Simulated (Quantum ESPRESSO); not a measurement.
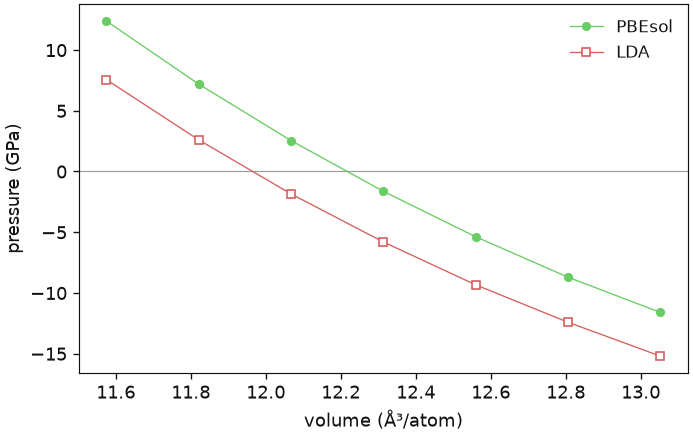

The figure shows the pressure against volume, with one curve for each functional, for FeSi₂ (space group P4/mmm).

Calculation (Quantum ESPRESSO 7.5): plane-wave DFT, collinear spins; energies at scaled volumes of the given cell, shape and fractions fixed, counted from the fit's minimum, third-order Birch-Murnaghan fit. All runs: collinear spin.

k mesh 10×10×5; occupations Fermi–Dirac; smearing width 0.05 eV; wave cutoff 761.9 eV; density cutoff 6095 eV.

Settings that differ: PBEsol: potentials GBRV-1.5-PBEsol; LDA: potentials GBRV-1.5-LDA.

The numbers behind the figure:

PBEsol:
```json
{"volume (Å³/atom)": "11.57", "pressure (GPa)": "12.39"}
{"volume (Å³/atom)": "11.82", "pressure (GPa)": "7.19"}
{"volume (Å³/atom)": "12.07", "pressure (GPa)": "2.54"}
{"volume (Å³/atom)": "12.31", "pressure (GPa)": "-1.64"}
{"volume (Å³/atom)": "12.56", "pressure (GPa)": "-5.38"}
{"volume (Å³/atom)": "12.81", "pressure (GPa)": "-8.71"}
{"volume (Å³/atom)": "13.05", "pressure (GPa)": "-11.61"}
```

LDA:
```json
{"volume (Å³/atom)": "11.57", "pressure (GPa)": "7.56"}
{"volume (Å³/atom)": "11.82", "pressure (GPa)": "2.60"}
{"volume (Å³/atom)": "12.07", "pressure (GPa)": "-1.85"}
{"volume (Å³/atom)": "12.31", "pressure (GPa)": "-5.81"}
{"volume (Å³/atom)": "12.56", "pressure (GPa)": "-9.34"}
{"volume (Å³/atom)": "12.81", "pressure (GPa)": "-12.42"}
{"volume (Å³/atom)": "13.05", "pressure (GPa)": "-15.21"}
```

Limits of the calculation: the atomic fractions, and in a volume scan the shape, are frozen while scaling, which makes layered, chain and framework solids too stiff.

Wall time of the runs with 3 atoms in the input: PBEsol single point (7 runs), 29 to 45 s each; LDA single point (7 runs), 49 to 63 s each; PBEsol equation of state, 4.1 min; LDA equation of state, 6.4 min. They ran on 2 MPI ranks of AMD EPYC 7R43 (Zen 3) or AMD EPYC 9R45 (Zen 5). Launch command: `OMP_NUM_THREADS=1 mpirun -n 2 pw.x -nk 2 -in pw.in > pw.out`. The times give a sense of scale, and aren't a controlled comparison. The hosts were shared, so the times are rough.
